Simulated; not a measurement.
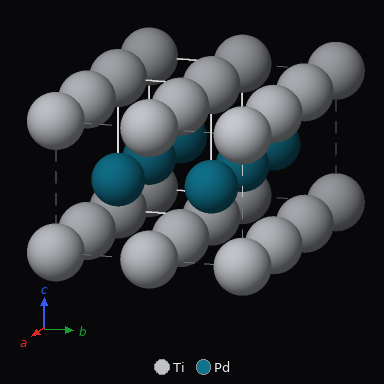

Spheres-only drawing of the structure, looking slightly off an axis. The structure is repeated 3×2×1 times; solid lines mark one conventional unit cell. Cell: a = 2.815 Å, b = 2.815 Å, c = 3.866 Å, α = 90.00°, β = 90.00°, γ = 90.00°.

- The solid is TiPd.
- Its lattice is primitive tetragonal, its space group P4/mmm (No. 123).
- Among the common structure types it is CuAu (L1₀) type.
- With Z = 1, the cell contains 1 Ti, 1 Pd.
- Each Ti atom is coordinated by eight Pd and four Ti in a cuboctahedral arrangement (about 2.8 Å to Pd, 2.8 Å to Ti). Pd is linked to eight Ti and four Pd in a cuboctahedral arrangement (about 2.8 Å to Ti, 2.8 Å to Pd).

Provenance: a structure listed in the Materials Project. Earlier steps of the study may have refined or changed the cell and positions. An electronic-structure calculation with the program was run on it.

Cost: the r2SCAN single point behind this (2 atoms in its input) took 32 s (wall time) on one thread (processor not recorded). Launch command: `dft run input.yaml --threads 1 --pin off --max-ram 1228MiB --backend cpu --events-out ev --progress --plain --runs-dir out`. The program was a development build.
